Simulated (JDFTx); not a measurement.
# Geometry relaxation, with input and output: BaC2 (part 2 of 4)

The same run, continued: BaC2 (I4/mmm, 3 atoms in the cell); Kohn-Sham DFT of a periodic cell, PBEsol, PseudoDojo-SR-PBEsol-0.4.1-standard, no spin polarisation (JDFTx 1.7.0 (patched build)); cutoff 1115.67 eV, 7×7×7 k-mesh, fermi-dirac of 0.05 eV. The structure derives from a Materials Project entry.

Geometry of the input (Å; fractional positions):
```
-2.2035  2.2035  3.6345
2.2035  -2.2035  3.6345
2.2035  2.2035  -3.6345
Ba 0.0000  0.0000  0.0000
C  0.4130  0.4130  0.0000
C  0.5870  0.5870  -0.0000
```

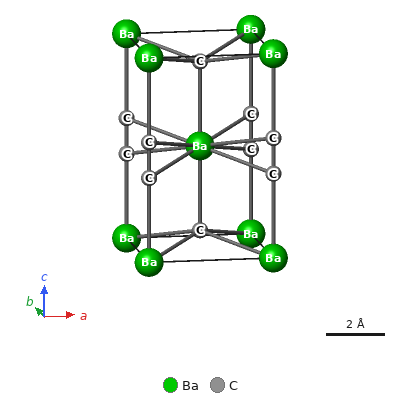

*The starting structure (ball-and-stick view of the cell 2 times as large as that of the calculation, set on its symmetry axes, seen at an oblique angle). An atom can appear more than once, as a periodic image.*

What the program printed, continued:
```
Setting wave functions to eigenvectors of Hamiltonian
# Lattice vectors:
R =
[     -4.15539      4.15539      4.15539  ]
[      4.15539     -4.15539      4.15539  ]
[      6.85368      6.85368     -6.85368  ]
unit cell volume = 473.378

# Strain tensor in Cartesian coordinates:
[   -0.0020792            0            0  ]
[            0   -0.0020792            0  ]
[            0            0   -0.0021135  ]

# Stress tensor in Cartesian coordinates [Eh/a0^3]:
[  6.13967e-05            0            0  ]
[            0  6.13967e-05            0  ]
[            0            0  4.71279e-05  ]

# Ionic positions in lattice coordinates:
ion Ba   0.000000000000000  -0.000000000000000  -0.000000000000000 1
ion C   0.412886243795191   0.412886243795191  -0.000000000000000 1
ion C   0.587113756204809   0.587113756204809   0.000000000000000 1

# Forces in Cartesian coordinates:
force Ba  -0.000000000000000  -0.000000000000000   0.000000000000000 1
force C   0.000000000000001   0.000000000000000  -0.002854527702178 1
force C  -0.000000000000000  -0.000000000000000   0.002854527702178 1

# Energy components:
   Eewald =      -29.9285757315020327
       EH =        6.4534085583921517
     Eloc =      -23.2926794711567737
      Enl =        3.0947072483898102
      Exc =      -10.7477476164138128
 Exc_core =        2.9422516936510221
       KE =       14.3374224076341115
-------------------------------------
     Etot =      -37.1412129110055247
       TS =        0.0000000008454252
-------------------------------------
        F =      -37.1412129118509498

LatticeMinimize: Iter:   3  F: -37.141212911850950  |grad|_K:  7.222e-03  alpha:  1.000e+00  linmin: -9.800e-02

#--- Lowdin population analysis ---
# oxidation-state Ba +1.612
# oxidation-state C -0.692 -0.692

-------- Electronic minimization -----------
Will mix electronic density at each iteration.
	FillingsUpdate:  mu: +0.201753961  nElectrons: 18.000000
	FillingsUpdate:  mu: +0.201876684  nElectrons: 18.000000
SCF: Cycle:  0   F: -37.141231328984837   dF: -1.487e-06   |Residual|: 4.190e-04   |deigs|: 2.777e-05
	FillingsUpdate:  mu: +0.201860542  nElectrons: 18.000000
SCF: Cycle:  1   F: -37.141231454645649   dF: -1.257e-07   |Residual|: 2.041e-04   |deigs|: 3.111e-05
	FillingsUpdate:  mu: +0.201848659  nElectrons: 18.000000
SCF: Cycle:  2   F: -37.141231472380113   dF: -1.773e-08   |Residual|: 3.672e-05   |deigs|: 2.716e-05
	FillingsUpdate:  mu: +0.201851066  nElectrons: 18.000000
SCF: Cycle:  3   F: -37.141231476467667   dF: -4.088e-09   |Residual|: 1.587e-05   |deigs|: 2.382e-05
	FillingsUpdate:  mu: +0.201851044  nElectrons: 18.000000
SCF: Cycle:  4   F: -37.141231477290106   dF: -8.224e-10   |Residual|: 7.219e-06   |deigs|: 2.103e-05
	FillingsUpdate:  mu: +0.201850430  nElectrons: 18.000000
SCF: Cycle:  5   F: -37.141231477546945   dF: -2.568e-10   |Residual|: 3.087e-06   |deigs|: 5.348e-05
SCF: Converged (|Delta E|<1.000000e-09 for 2 iters).

Setting wave functions to eigenvectors of Hamiltonian
# Lattice vectors:
R =
[     -4.15465      4.15465      4.15465  ]
[      4.15465     -4.15465      4.15465  ]
[      6.85279      6.85279     -6.85279  ]
unit cell volume = 473.146

# Strain tensor in Cartesian coordinates:
[  -0.00225872            0            0  ]
[            0  -0.00225872            0  ]
[            0            0  -0.00224287  ]

# Stress tensor in Cartesian coordinates [Eh/a0^3]:
[  6.06229e-05            0            0  ]
[            0  6.06229e-05            0  ]
[            0            0  5.48279e-05  ]

# Ionic positions in lattice coordinates:
ion Ba   0.000000000000000  -0.000000000000000  -0.000000000000000 1
ion C   0.412791869819242   0.412791869819242  -0.000000000000000 1
ion C   0.587208130180758   0.587208130180758   0.000000000000000 1

# Forces in Cartesian coordinates:
force Ba   0.000000000000000  -0.000000000000000   0.000000000000000 1
force C   0.000000000000000  -0.000000000000000  -0.001046634326905 1
force C   0.000000000000000   0.000000000000000   0.001046634326905 1

# Energy components:
   Eewald =      -29.9396361262829274
       EH =        6.4463602455128974
     Eloc =      -23.2731412642535602
      Enl =        3.0956868535376114
      Exc =      -10.7471253895741548
 Exc_core =        2.9422516665868663
       KE =       14.3343725378113618
-------------------------------------
     Etot =      -37.1412314766619005
       TS =        0.0000000008850467
-------------------------------------
        F =      -37.1412314775469454

LatticeMinimize: Iter:   4  F: -37.141231477546945  |grad|_K:  6.340e-03  alpha:  1.000e+00  linmin: -1.838e-01

#--- Lowdin population analysis ---
# oxidation-state Ba +1.613
# oxidation-state C -0.692 -0.692

-------- Electronic minimization -----------
Will mix electronic density at each iteration.
	FillingsUpdate:  mu: +0.201850430  nElectrons: 18.000000
	FillingsUpdate:  mu: +0.202179623  nElectrons: 18.000000
SCF: Cycle:  0   F: -37.141269599463705   dF: -1.959e-06   |Residual|: 4.021e-04   |deigs|: 2.683e-05
	FillingsUpdate:  mu: +0.202199206  nElectrons: 18.000000
SCF: Cycle:  1   F: -37.141269701241860   dF: -1.018e-07   |Residual|: 1.918e-04   |deigs|: 2.584e-05
	FillingsUpdate:  mu: +0.202213604  nElectrons: 18.000000
SCF: Cycle:  2   F: -37.141269721773860   dF: -2.053e-08   |Residual|: 3.273e-05   |deigs|: 2.344e-05
	FillingsUpdate:  mu: +0.202209256  nElectrons: 18.000000
SCF: Cycle:  3   F: -37.141269723793123   dF: -2.019e-09   |Residual|: 1.237e-05   |deigs|: 7.545e-06
	FillingsUpdate:  mu: +0.202208381  nElectrons: 18.000000
SCF: Cycle:  4   F: -37.141269724371519   dF: -5.784e-10   |Residual|: 3.910e-06   |deigs|: 6.499e-06
	FillingsUpdate:  mu: +0.202208882  nElectrons: 18.000000
SCF: Cycle:  5   F: -37.141269724522303   dF: -1.508e-10   |Residual|: 2.853e-06   |deigs|: 7.002e-06
SCF: Converged (|Delta E|<1.000000e-09 for 2 iters).

Setting wave functions to eigenvectors of Hamiltonian
LatticeMinimize: 	Wolfe criterion not satisfied: alpha: 1  (E-E0)/|gdotd0|: -0.978048  gdotd/gdotd0: 0.955096 (taking cubic step)

-------- Electronic minimization -----------
Will mix electronic density at each iteration.
	FillingsUpdate:  mu: +0.202208882  nElectrons: 18.000000
	FillingsUpdate:  mu: +0.202869748  nElectrons: 18.000000
SCF: Cycle:  0   F: -37.141340549028008   dF: -7.946e-06   |Residual|: 8.227e-04   |deigs|: 1.459e-05
	FillingsUpdate:  mu: +0.202912585  nElectrons: 18.000000
SCF: Cycle:  1   F: -37.141340863073466   dF: -3.140e-07   |Residual|: 3.907e-04   |deigs|: 5.123e-05
	FillingsUpdate:  mu: +0.202939559  nElectrons: 18.000000
SCF: Cycle:  2   F: -37.141340931699403   dF: -6.863e-08   |Residual|: 7.463e-05   |deigs|: 4.328e-05
	FillingsUpdate:  mu: +0.202925952  nElectrons: 18.000000
SCF: Cycle:  3   F: -37.141340937725509   dF: -6.026e-09   |Residual|: 3.026e-05   |deigs|: 1.160e-05
	FillingsUpdate:  mu: +0.202927160  nElectrons: 18.000000
SCF: Cycle:  4   F: -37.141340939262591   dF: -1.537e-09   |Residual|: 7.441e-06   |deigs|: 6.216e-06
	FillingsUpdate:  mu: +0.202928318  nElectrons: 18.000000
SCF: Cycle:  5   F: -37.141340939579628   dF: -3.170e-10   |Residual|: 6.266e-06   |deigs|: 4.723e-06
	FillingsUpdate:  mu: +0.202927425  nElectrons: 18.000000
SCF: Cycle:  6   F: -37.141340939695851   dF: -1.162e-10   |Residual|: 1.895e-06   |deigs|: 5.478e-06
SCF: Converged (|Delta E|<1.000000e-09 for 2 iters).

Setting wave functions to eigenvectors of Hamiltonian
# Lattice vectors:
R =
[     -4.14892      4.14892      4.14892  ]
[      4.14892     -4.14892      4.14892  ]
[      6.84416      6.84416     -6.84416  ]
unit cell volume = 471.249

# Strain tensor in Cartesian coordinates:
[  -0.00363309            0            0  ]
[            0  -0.00363309            0  ]
[            0            0  -0.00350034  ]

# Stress tensor in Cartesian coordinates [Eh/a0^3]:
[  5.58274e-05            0            0  ]
[            0  5.58274e-05            0  ]
[            0            0  5.76601e-05  ]

# Ionic positions in lattice coordinates:
ion Ba   0.000000000000000  -0.000000000000000  -0.000000000000000 1
ion C   0.412597776438500   0.412597776438500  -0.000000000000000 1
ion C   0.587402223561500   0.587402223561500   0.000000000000000 1

# Forces in Cartesian coordinates:
force Ba   0.000000000000000   0.000000000000000   0.000000000000000 1
force C  -0.000000000000000  -0.000000000000000   0.000995515783691 1
force C   0.000000000000000   0.000000000000000  -0.000995515783691 1

# Energy components:
   Eewald =      -29.9924629971558332
       EH =        6.4207766462328637
     Eloc =      -23.1961909621734677
      Enl =        3.0967214964331071
      Exc =      -10.7481845446395887
 Exc_core =        2.9422516400710363
       KE =       14.3357477825701753
-------------------------------------
     Etot =      -37.1413409386617062
       TS =        0.0000000010341427
-------------------------------------
        F =      -37.1413409396958514

LatticeMinimize: Iter:   5  F: -37.141340939695851  |grad|_K:  6.065e-03  alpha:  3.000e+00  linmin: -4.981e-01

#--- Lowdin population analysis ---
# oxidation-state Ba +1.613
# oxidation-state C -0.692 -0.692

-------- Electronic minimization -----------
Will mix electronic density at each iteration.
	FillingsUpdate:  mu: +0.202927425  nElectrons: 18.000000
	FillingsUpdate:  mu: +0.203372572  nElectrons: 18.000000
SCF: Cycle:  0   F: -37.141386067554805   dF: -2.778e-06   |Residual|: 5.367e-04   |deigs|: 6.398e-06
	FillingsUpdate:  mu: +0.203450262  nElectrons: 18.000000
SCF: Cycle:  1   F: -37.141386644346703   dF: -5.768e-07   |Residual|: 1.734e-04   |deigs|: 7.773e-05
	FillingsUpdate:  mu: +0.203484326  nElectrons: 18.000000
[... 3 further cycles ...]
SCF: Cycle:  5   F: -37.141386732068476   dF: -4.523e-10   |Residual|: 2.481e-06   |deigs|: 6.845e-06
	FillingsUpdate:  mu: +0.203483122  nElectrons: 18.000000
SCF: Cycle:  6   F: -37.141386732238040   dF: -1.696e-10   |Residual|: 1.500e-06   |deigs|: 2.238e-05
SCF: Converged (|Delta E|<1.000000e-09 for 2 iters).

Setting wave functions to eigenvectors of Hamiltonian
# Lattice vectors:
R =
[     -4.14641      4.14641      4.14641  ]
[      4.14641     -4.14641      4.14641  ]
[      6.84004      6.84004     -6.84004  ]
unit cell volume = 470.395

# Strain tensor in Cartesian coordinates:
[  -0.00423724            0            0  ]
[            0  -0.00423724            0  ]
[            0            0  -0.00409925  ]

# Stress tensor in Cartesian coordinates [Eh/a0^3]:
[  5.39868e-05            0            0  ]
[            0  5.39868e-05            0  ]
[            0            0  4.46388e-05  ]

# Ionic positions in lattice coordinates:
ion Ba   0.000000000000000  -0.000000000000000  -0.000000000000000 1
ion C   0.412649555925154   0.412649555925154  -0.000000000000000 1
ion C   0.587350444074846   0.587350444074846   0.000000000000000 1

# Forces in Cartesian coordinates:
force Ba   0.000000000000000   0.000000000000000   0.000000000000000 1
force C  -0.000000000000000   0.000000000000000  -0.001085471653557 1
force C  -0.000000000000000  -0.000000000000000   0.001085471653557 1

# Energy components:
   Eewald =      -30.0073175972563106
       EH =        6.4168706320494806
     Eloc =      -23.1812099575405881
      Enl =        3.0955118932421488
      Exc =      -10.7501204370708052
 Exc_core =        2.9422516704276225
       KE =       14.3426270649631178
-------------------------------------
     Etot =      -37.1413867311853352
       TS =        0.0000000010527045
-------------------------------------
        F =      -37.1413867322380398

LatticeMinimize: Iter:   6  F: -37.141386732238040  |grad|_K:  5.544e-03  alpha:  1.000e+00  linmin: -6.940e-01

#--- Lowdin population analysis ---
# oxidation-state Ba +1.613
# oxidation-state C -0.692 -0.692

-------- Electronic minimization -----------
Will mix electronic density at each iteration.
	FillingsUpdate:  mu: +0.203483122  nElectrons: 18.000000
	FillingsUpdate:  mu: +0.204315771  nElectrons: 18.000000
SCF: Cycle:  0   F: -37.141464210338178   dF: -9.010e-06   |Residual|: 8.396e-04   |deigs|: 2.340e-05
	FillingsUpdate:  mu: +0.204405886  nElectrons: 18.000000
SCF: Cycle:  1   F: -37.141464939270506   dF: -7.289e-07   |Residual|: 3.517e-04   |deigs|: 9.267e-05
	FillingsUpdate:  mu: +0.204455567  nElectrons: 18.000000
[... 3 further cycles ...]
SCF: Cycle:  5   F: -37.141465091122264   dF: -5.745e-10   |Residual|: 1.037e-05   |deigs|: 4.277e-06
	FillingsUpdate:  mu: +0.204441231  nElectrons: 18.000000
SCF: Cycle:  6   F: -37.141465091423974   dF: -3.017e-10   |Residual|: 2.564e-06   |deigs|: 3.919e-06
SCF: Converged (|Delta E|<1.000000e-09 for 2 iters).

Setting wave functions to eigenvectors of Hamiltonian
LatticeMinimize: 	Wolfe criterion not satisfied: alpha: 1  (E-E0)/|gdotd0|: -0.952853  gdotd/gdotd0: 0.904732 (taking cubic step)

-------- Electronic minimization -----------
Will mix electronic density at each iteration.
	FillingsUpdate:  mu: +0.204441231  nElectrons: 18.000000
	FillingsUpdate:  mu: +0.206121081  nElectrons: 18.000000
SCF: Cycle:  0   F: -37.141594677965713   dF: -3.633e-05   |Residual|: 1.716e-03   |deigs|: 5.332e-05
	FillingsUpdate:  mu: +0.206304062  nElectrons: 18.000000
SCF: Cycle:  1   F: -37.141597529369591   dF: -2.851e-06   |Residual|: 7.034e-04   |deigs|: 1.881e-04
	FillingsUpdate:  mu: +0.206399827  nElectrons: 18.000000
[... 5 further cycles ...]
SCF: Cycle:  7   F: -37.141598120683973   dF: -1.461e-10   |Residual|: 2.088e-06   |deigs|: 4.572e-06
	FillingsUpdate:  mu: +0.206370432  nElectrons: 18.000000
SCF: Cycle:  8   F: -37.141598120726549   dF: -4.258e-11   |Residual|: 1.500e-06   |deigs|: 4.613e-06
SCF: Converged (|Delta E|<1.000000e-09 for 2 iters).

Setting wave functions to eigenvectors of Hamiltonian
# Lattice vectors:
R =
[     -4.13216      4.13216      4.13216  ]
[      4.13216     -4.13216      4.13216  ]
[      6.81818      6.81818     -6.81818  ]
unit cell volume = 465.675

# Strain tensor in Cartesian coordinates:
[   -0.0076592            0            0  ]
[            0   -0.0076592            0  ]
[            0            0  -0.00728171  ]

# Stress tensor in Cartesian coordinates [Eh/a0^3]:
[  4.22696e-05            0            0  ]
[            0  4.22696e-05            0  ]
[            0            0   1.8389e-05  ]

# Ionic positions in lattice coordinates:
ion Ba   0.000000000000000  -0.000000000000000  -0.000000000000000 1
ion C   0.412484914960899   0.412484914960899   0.000000000000000 1
ion C   0.587515085039101   0.587515085039101  -0.000000000000000 1

# Forces in Cartesian coordinates:
force Ba  -0.000000000000000   0.000000000000000  -0.000000000000000 1
force C   0.000000000000000   0.000000000000000  -0.002822942210535 1
force C   0.000000000000001   0.000000000000000   0.002822942210535 1

# Energy components:
   Eewald =      -30.1195089231893931
       EH =        6.3703239540491197
     Eloc =      -23.0333802289274452
      Enl =        3.0942622566183449
      Exc =      -10.7561688494477323
 Exc_core =        2.9422517177568523
       KE =       14.3606219538003756
-------------------------------------
     Etot =      -37.1415981193398750
       TS =        0.0000000013866711
-------------------------------------
        F =      -37.1415981207265489

LatticeMinimize: Iter:   7  F: -37.141598120726549  |grad|_K:  5.463e-03  alpha:  3.000e+00  linmin: -8.998e-01

#--- Lowdin population analysis ---
# oxidation-state Ba +1.614
# oxidation-state C -0.693 -0.693

-------- Electronic minimization -----------
Will mix electronic density at each iteration.
	FillingsUpdate:  mu: +0.206370432  nElectrons: 18.000000
	FillingsUpdate:  mu: +0.209478689  nElectrons: 18.000000
SCF: Cycle:  0   F: -37.141750944809935   dF: -1.225e-04   |Residual|: 3.104e-03   |deigs|: 1.771e-04
	FillingsUpdate:  mu: +0.209800786  nElectrons: 18.000000
SCF: Cycle:  1   F: -37.141759886809758   dF: -8.942e-06   |Residual|: 1.294e-03   |deigs|: 3.370e-04
	FillingsUpdate:  mu: +0.209966298  nElectrons: 18.000000
[... 5 further cycles ...]
SCF: Cycle:  7   F: -37.141761710870938   dF: -3.405e-10   |Residual|: 3.559e-06   |deigs|: 6.725e-06
	FillingsUpdate:  mu: +0.209915117  nElectrons: 18.000000
SCF: Cycle:  8   F: -37.141761711008229   dF: -1.373e-10   |Residual|: 1.266e-06   |deigs|: 2.645e-05
SCF: Converged (|Delta E|<1.000000e-09 for 2 iters).

Setting wave functions to eigenvectors of Hamiltonian
# Lattice vectors:
R =
[     -4.11409      4.11409      4.11409  ]
[      4.11409     -4.11409      4.11409  ]
[      6.79434      6.79434     -6.79434  ]
unit cell volume = 459.997

# Strain tensor in Cartesian coordinates:
[   -0.0119982            0            0  ]
[            0   -0.0119982            0  ]
[            0            0   -0.0107537  ]

# Stress tensor in Cartesian coordinates [Eh/a0^3]:
[  2.67872e-05            0            0  ]
[            0  2.67872e-05            0  ]
[            0            0 -1.24928e-05  ]

# Ionic positions in lattice coordinates:
ion Ba   0.000000000000000   0.000000000000000   0.000000000000000 1
ion C   0.412309697648035   0.412309697648035   0.000000000000000 1
ion C   0.587690302351965   0.587690302351965  -0.000000000000000 1

# Forces in Cartesian coordinates:
force Ba  -0.000000000000000  -0.000000000000000  -0.000000000000000 1
force C   0.000000000000000  -0.000000000000000  -0.004803399653700 1
force C   0.000000000000000   0.000000000000000   0.004803399653700 1

# Energy components:
   Eewald =      -30.2563682389985331
       EH =        6.3137842620604605
     Eloc =      -22.8531042871013703
      Enl =        3.0928520527612253
      Exc =      -10.7634794534009739
 Exc_core =        2.9422517695460209
       KE =       14.3823021860690083
-------------------------------------
     Etot =      -37.1417617090641698
       TS =        0.0000000019440626
-------------------------------------
        F =      -37.1417617110082290

LatticeMinimize: Iter:   8  F: -37.141761711008229  |grad|_K:  7.188e-03  alpha:  1.000e+00  linmin: -7.186e-01

#--- Lowdin population analysis ---
# oxidation-state Ba +1.616
# oxidation-state C -0.693 -0.693

-------- Electronic minimization -----------
Will mix electronic density at each iteration.
	FillingsUpdate:  mu: +0.209915117  nElectrons: 18.000000
	FillingsUpdate:  mu: +0.214199837  nElectrons: 18.000000
SCF: Cycle:  0   F: -37.141827184347996   dF: -2.446e-04   |Residual|: 4.331e-03   |deigs|: 3.339e-04
	FillingsUpdate:  mu: +0.214563403  nElectrons: 18.000000
SCF: Cycle:  1   F: -37.141839648953059   dF: -1.246e-05   |Residual|: 1.923e-03   |deigs|: 3.961e-04
	FillingsUpdate:  mu: +0.214760262  nElectrons: 18.000000
[... 5 further cycles ...]
SCF: Cycle:  7   F: -37.141842509071097   dF: -5.072e-10   |Residual|: 5.149e-06   |deigs|: 9.198e-06
	FillingsUpdate:  mu: +0.214687245  nElectrons: 18.000000
SCF: Cycle:  8   F: -37.141842509295230   dF: -2.241e-10   |Residual|: 9.712e-07   |deigs|: 5.003e-05
SCF: Converged (|Delta E|<1.000000e-09 for 2 iters).
```

Timing: the PBEsol cell relaxation behind this (3 atoms in its input) took 22 min on 2 threads of Arm Neoverse V1. Launch command: `jdftx -c 2 -i BaC2.in -o BaC2.out`. The host was shared with other jobs, which can slow a run.
